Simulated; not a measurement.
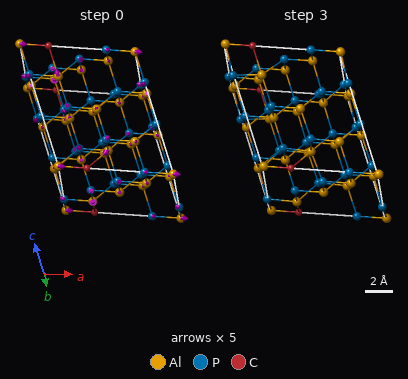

The structure of a defect cell of composition Al16P16C before (left) and after (right) a relaxation, at one scale. The purple arrows give the displacements, 5 times their true length.

A ball-and-stick model of the cell of the calculation, seen from a free direction.

Case: C interstitial, charge +0, atoms relaxed at the host's cell.

Theory: DFT PBE, scalar-relativistic, plane waves, PAW.

The input:
```yaml
crystal:
  lattice:
    - [5.5073398859, 5.5073398859, 5.5073398859]
    - [-5.5073398859, 5.5073398859, -5.5073398859]
    - [-5.5073398859, -5.5073398859, 5.5073398859]
  atoms:
    - { symbol: Al, position: [0.5, 0.75, 0.75] }
    - { symbol: Al, position: [0.5, 0.5, 0.0] }
    - { symbol: Al, position: [0.75, 0.5, 0.75] }
    - { symbol: Al, position: [0.5, 0.25, 0.25] }
    - { symbol: Al, position: [0.75, 0.25, 0.0] }
    - { symbol: Al, position: [0.0, 0.25, 0.75] }
    - { symbol: Al, position: [0.5, 0.0, 0.5] }
    - { symbol: Al, position: [0.75, 0.0, 0.25] }
    - { symbol: Al, position: [0.0, 0.0, 0.0] }
    - { symbol: Al, position: [0.25, 0.0, 0.75] }
    - { symbol: Al, position: [0.75, 0.75, 0.5] }
    - { symbol: Al, position: [0.0, 0.75, 0.25] }
    - { symbol: Al, position: [0.25, 0.75, 0.0] }
    - { symbol: Al, position: [0.0, 0.5, 0.5] }
    - { symbol: Al, position: [0.25, 0.5, 0.25] }
    - { symbol: Al, position: [0.25, 0.25, 0.5] }
    - { symbol: P, position: [0.75, 0.0, 0.0] }
    - { symbol: P, position: [0.75, 0.75, 0.25] }
    - { symbol: P, position: [0.0, 0.75, 0.0] }
    - { symbol: P, position: [0.75, 0.5, 0.5] }
    - { symbol: P, position: [0.0, 0.5, 0.25] }
    - { symbol: P, position: [0.25, 0.5, 0.0] }
    - { symbol: P, position: [0.75, 0.25, 0.75] }
    - { symbol: P, position: [0.0, 0.25, 0.5] }
    - { symbol: P, position: [0.25, 0.25, 0.25] }
    - { symbol: P, position: [0.5, 0.25, 0.0] }
    - { symbol: P, position: [0.0, 0.0, 0.75] }
    - { symbol: P, position: [0.25, 0.0, 0.5] }
    - { symbol: P, position: [0.5, 0.0, 0.25] }
    - { symbol: P, position: [0.25, 0.75, 0.75] }
    - { symbol: P, position: [0.5, 0.75, 0.5] }
    - { symbol: P, position: [0.5, 0.5, 0.75] }
    - { symbol: C, position: [0.25, 0.0, 0.0] }
  host:
    lattice:
      - [0.0, 2.7536699429, 2.7536699429]
      - [2.7536699429, 0.0, 2.7536699429]
      - [2.7536699429, 2.7536699429, 0.0]
    atoms:
      - { symbol: Al, position: [0.0, 0.0, 0.0] }
      - { symbol: P, position: [0.75, 0.75, 0.75] }
basis:
  ecutwfc: 420
  xc_grid: 2
kpoints:
  mp_grid: { grid: [2, 2, 2], shift: [0.0, 0.0, 0.0] }
hamiltonian:
  xc: pbe
scf:
  occupations: { method: gaussian, width: 0.01 }
output:
  forces: true
  stress: false
  eigenvalues: true
  charged_corrections:
    defect_position: [0.25, 0.0, 0.0]
    epsilon: [[10.3826, 0.0, 0.0], [0.0, 10.3826, 0.0], [0.0, 0.0, 10.3826]]
  write_density: true
  write_potential: true
  elf: true
  volumetric_format: npy
relax:
  adjacent_minimum: "off"
  f_tol: 0.025
  max_steps: 45
```

Command:
```bash
dft run input.yaml --threads 4 --pin off --max-ram 10240MiB --backend cpu --events-out ev --progress --plain --runs-dir out
```

### Summarise the run.

The largest moves, 0.13 Å, are those of Al4, Al9, Al10 and Al13. Al4 goes along [−1 −1 −1]. Largest moves by element: Al 0.13 Å, P 0.08 Å. C stays in place. The lattice vectors keep their values. Some distances before and after: Al10–C33 2.385 → 2.258 Å, Al10–P28 2.385 → 2.448 Å, Al10–P26 2.385 → 2.397 Å, Al11–P18 2.385 → 2.375 Å. Among the angles between lasting bonds that change: Al10–P30–Al13 109.5° → 100.6°, P26–Al10–C33 70.5° → 75.0°, P26–Al10–P28 109.5° → 105.0°. The energy falls by 0.211 eV per cell of the calculation in 3 geometry steps. Largest force component: 0.34 eV/Å at the start, 0.0086 eV/Å at the end.

Time and hardware: the PBE relaxation behind this (33 atoms in its input) took 21 s of wall time on 4 threads of Intel Xeon Platinum 8175M (Skylake/Cascade Lake), with a peak memory of 1.4 GiB. The machine was shared, and the program was a development build.
